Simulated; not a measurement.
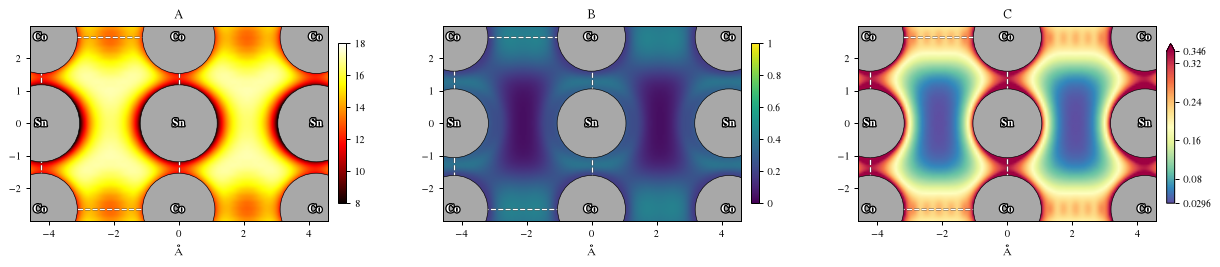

CoSn: 3 fields on the (11̄0) plane of the conventional cell, with unlabelled colour scales. Grey discs cover the atomic cores.

Space group P6/mmm; a cell that goes back to a database of computed crystals (as listed there, or changed since), not necessarily the ambient phase; started from the database_191 prototype, which need not be the ambient phase; computed without spin polarisation.

All numbers below come from DFT PBE, scalar-relativistic, plane waves, PAW.

```
Co Sn
1.0
     5.29520    0.00000    0.00000
    -2.64760    4.58578    0.00000
     0.00000    0.00000    4.23273
Co Sn
3 3
Direct
  0.00000 0.50000 0.00000
  0.50000 0.50000 0.00000
  0.50000 0.00000 0.00000
  0.66667 0.33333 0.50000
  0.33333 0.66667 0.50000
  0.00000 0.00000 0.00000
```

> The panels show electron localisation function, electrostatic potential energy of an electron and valence pseudo-density in some order. Assign them.

Panel A: electrostatic potential energy of an electron (low next to the atoms, rising into the space between them). Panel B: electron localisation function. Panel C: valence pseudo-density.

Run time: the PBE cell relaxation behind this (6 atoms in its input) needed 78 s of wall time on one thread of Intel Xeon 6975P-C (Granite Rapids), with a peak memory of 0.76 GiB. The command was `dft run input.yaml --threads 1 --pin off --max-ram 2560MiB --backend cpu --events-out ev --progress --plain --runs-dir out`. The host was shared, and the program was a development build.
